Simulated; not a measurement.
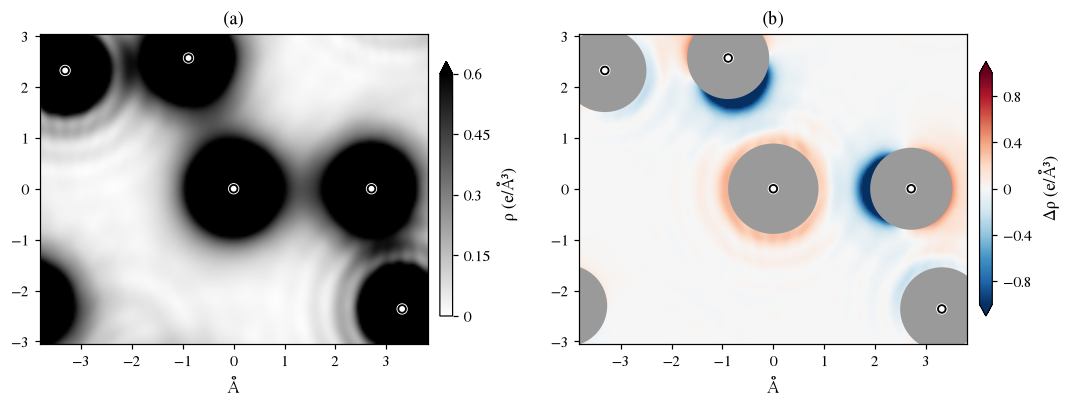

A point defect in GaAs, in a 48-site supercell (relaxed): (a) valence pseudo-density and (b) its difference from the perfect crystal, on a plane through the defect site (centre) and two of its neighbours; periodic copies of the defect may show near the edges. Circles mark nuclei; grey discs cover the cores in (b).

Host space group P6_3mc; k mesh 2×2×2, Gaussian smearing of 0.05 eV; spin-polarised. The host cell comes from a database of computed structures, not from a measurement. The defect started at one place with small seeded moments; other sites and spin states weren't tried.

The calculation used an electronic-structure code, DFT PBE, scalar-relativistic, plane waves, PAW.

**Which defect is it: interstitial Li, Sb on a gallium site or a gallium vacancy?**

Sb on a gallium site: the site holds an atom whose density differs from that of its host twins. Counted by group (filled d shells left out), the cell holds 2 valence electrons more than the perfect one, and no moment.

Timing: 3 timed runs behind this (inputs of 48 atoms) took 29 s to 11 min of wall time each, on 8 threads of Arm Neoverse V1. The machines were shared, so the times are rough. The program was a development build.
